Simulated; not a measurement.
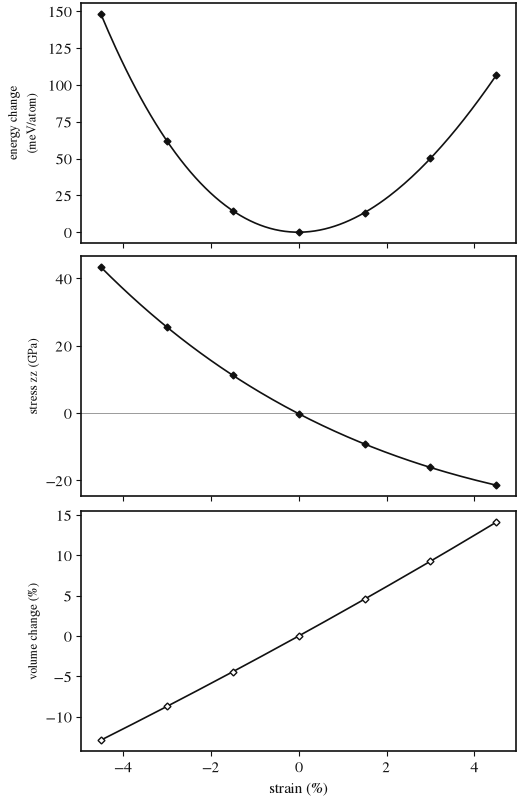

How it was computed, with an electronic-structure code: energy, stress and cell of a relaxed crystal along a series of strains, atoms and what the cell freedom names relaxed within the symmetry; stress is positive in compression; plane waves with PAW datasets, Γ-centred k mesh; energies extrapolated to zero smearing. Level: PBEsol, no spin polarisation.

wave cutoff 420 eV; k mesh 18×16×12; occupations Gaussian; smearing width 0.1 eV; strain kind isotropic; cell freedom cell held, all vectors scaled.

Cell as given: a = 2.995 Å, b = 3.235 Å, c = 4.672 Å, α = 90.00°, β = 90.00°, γ = 90.00°; 4 atoms.

Figure. Energy change, stress zz and volume change against strain for SiNi, space group Pmmn (No. 59).

The energy rises on both sides of the starting structure, which is therefore the lowest of these points. The energy change is 148 meV/atom at strain −4.5 % and 107 meV/atom at 4.5 %; the lowest computed point is at strain 0.0 % (0 meV/atom). The stress zz falls from 43.35 GPa at strain −4.5 % to −21.42 GPa at 4.5 %, and changes sign near 0.0 %. The volume change rises from −12.90 % at strain −4.5 % to 14.12 % at 4.5 %. The solid is metallic at every point.

Note: given cell holds a small stress on this mesh; no spin polarisation, a magnetic state may lie lower.

Wall time of the runs with 4 atoms in the input: PBEsol single point, 32 s on one thread of Arm Neoverse V2; PBEsol relaxation (6 runs), 2.3 to 3 min each on one thread of Arm Neoverse V1. Each time covers all that its run computed. The hosts were shared, so the times are rough. The program was a development build.
